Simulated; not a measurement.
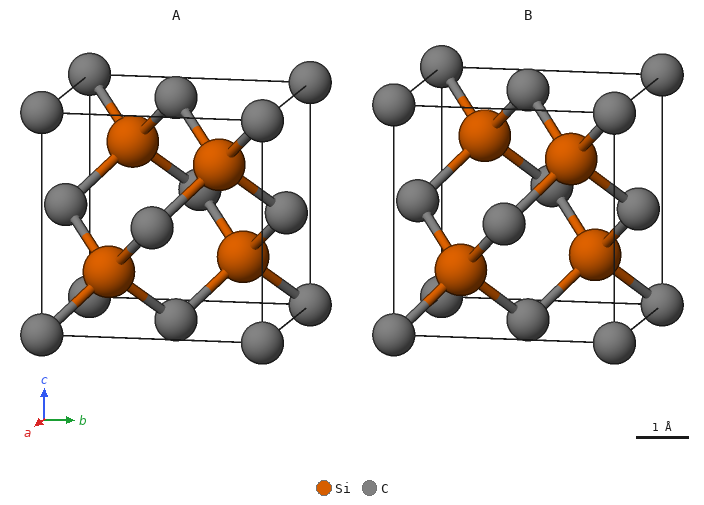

Two geometries of crystalline SiC (built on the database structure type) at its r2SCAN-relaxed geometry: one is the relaxed structure, the other was perturbed away from it. The picture is a ball-and-stick view of the conventional cell (4 times the calculation's cell), seen slightly off an axis. Lengths and directions refer to the drawn axes.

All numbers below come from an electronic-structure code, DFT, r2SCAN, plane waves, PAW. Settings: plane-wave cutoff 500 eV; k-point mesh 10 × 10 × 10; occupations fixed; no spin polarisation.

Which is the distorted one, and what does the distortion cost?

Structure B is the perturbed one. The cell is strained by +3.4 % along c and none across it (volume +3.4 %). The atoms were relaxed with r2SCAN under that strain, and this is a single point on that geometry. Energy change: +15.3 meV per atom. The pressure goes from 0.0 to −7.2 GPa. The principal stresses (compression positive) are −13.8 GPa along c and −3.9 GPa across it. All forces vanish by symmetry. Near-neighbour distances before and after: C–Si 1.886 → 1.908 Å. The space group (tolerance 0.01 Å) goes from F-43m (No. 216) to I-4m2 (No. 119).

Of two timed runs behind this (r2SCAN single point; inputs of 2 atoms), the shorter took 1.1 s of wall time and the longer 1.8 s, on 4 threads of Arm Neoverse V1. Launch command: `dft run input.yaml --threads 4 --pin off --max-ram 4608MiB --backend cpu --events-out ev --progress --plain --runs-dir out`. The hosts were shared, and the program was a development build.
